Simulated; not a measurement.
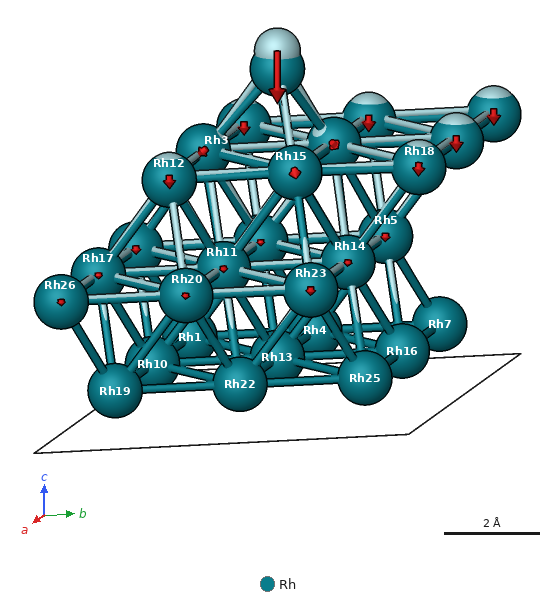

A constrained relaxation of a slab of composition Rh (cut from the Fm-3m phase). The starting structure is drawn faded, the final one solid; red arrows show the displacements, 3 times their true length.

A ball-and-stick model of the cell of the calculation, outlined in the plane, without the vacuum (origin shifted), seen slightly off an axis.

Case: island of 1 atoms. 9 atoms are held fixed.

Theory: DFT PBE, scalar-relativistic, plane waves, PAW.

Input
```yaml
crystal:
  lattice:
    - [8.1246103688, 0.0, 0.0]
    - [-4.0623051844, 7.0361189752, 0.0]
    - [0.0, 0.0, 18.6337165875]
  atoms:
    - { symbol: Rh, position: [0.0, 0.0, 0.0804992387] }
    - { symbol: Rh, position: [0.1111111111, 0.2222222222, 0.1991679355] }
    - { symbol: Rh, position: [0.2222222222, 0.1111111111, 0.3178366322] }
    - { symbol: Rh, position: [0.0, 0.3333333333, 0.0804992387] }
    - { symbol: Rh, position: [0.1111111111, 0.5555555556, 0.1991679355] }
    - { symbol: Rh, position: [0.2222222222, 0.4444444444, 0.3178366322] }
    - { symbol: Rh, position: [0.0, 0.6666666667, 0.0804992387] }
    - { symbol: Rh, position: [0.1111111111, 0.8888888889, 0.1991679355] }
    - { symbol: Rh, position: [0.2222222222, 0.7777777778, 0.3178366322] }
    - { symbol: Rh, position: [0.3333333333, 0.0, 0.0804992387] }
    - { symbol: Rh, position: [0.4444444444, 0.2222222222, 0.1991679355] }
    - { symbol: Rh, position: [0.5555555556, 0.1111111111, 0.3178366322] }
    - { symbol: Rh, position: [0.3333333333, 0.3333333333, 0.0804992387] }
    - { symbol: Rh, position: [0.4444444444, 0.5555555556, 0.1991679355] }
    - { symbol: Rh, position: [0.5555555556, 0.4444444444, 0.3178366322] }
    - { symbol: Rh, position: [0.3333333333, 0.6666666667, 0.0804992387] }
    - { symbol: Rh, position: [0.4444444444, 0.8888888889, 0.1991679355] }
    - { symbol: Rh, position: [0.5555555556, 0.7777777778, 0.3178366322] }
    - { symbol: Rh, position: [0.6666666667, 0.0, 0.0804992387] }
    - { symbol: Rh, position: [0.7777777778, 0.2222222222, 0.1991679355] }
    - { symbol: Rh, position: [0.8888888889, 0.1111111111, 0.3178366322] }
    - { symbol: Rh, position: [0.6666666667, 0.3333333333, 0.0804992387] }
    - { symbol: Rh, position: [0.7777777778, 0.5555555556, 0.1991679355] }
    - { symbol: Rh, position: [0.8888888889, 0.4444444444, 0.3178366322] }
    - { symbol: Rh, position: [0.6666666667, 0.6666666667, 0.0804992387] }
    - { symbol: Rh, position: [0.7777777778, 0.8888888889, 0.1991679355] }
    - { symbol: Rh, position: [0.8888888889, 0.7777777778, 0.3178366322] }
    - { symbol: Rh, position: [0.3333333333, 0.3333333333, 0.4365053289] }
basis:
  ecutwfc: 420
kpoints:
  mp_grid: { grid: [4, 4, 1] }
hamiltonian:
  xc: pbe
scf:
  occupations: { method: gaussian, width: 0.1 }
output:
  forces: true
  eigenvalues: true
  populations: true
  write_density: true
  write_potential: true
  elf: true
  volumetric_format: npy
relax:
  adjacent_minimum: "off"
  f_tol: 0.02
  max_steps: 45
  constraints: [{ sites: [0, 3, 6, 9, 12, 15, 18, 21, 24] }]
efield:
  axis: 3
  dipole_correction: true
  ramp_width: 0.04
```

Run as
```bash
dft run input.yaml --threads 8 --pin off --max-ram 18432MiB --backend cpu --events-out ev --progress --plain --runs-dir out
```

**Describe the change and its energy.**

The largest move is that of Rh28, 0.39 Å along the normal (−c). The cell doesn't change. Near-neighbour distances that change, for instance: Rh15–Rh28 2.708 → 2.494 Å, Rh3–Rh15 2.708 → 2.828 Å, Rh15–Rh24 2.708 → 2.649 Å, Rh11–Rh13 2.708 → 2.663 Å. Among the angles between lasting bonds that change: Rh3–Rh28–Rh6 60.0° → 69.1°. After 6 geometry steps the energy has fallen by 0.572 eV per cell of the calculation. The largest force component left free by the constraints goes from 2.3 to 0.011 eV/Å. Cost: 5 min on 8 threads of Arm Neoverse N1, on a shared host, peak memory 4.4 GiB.
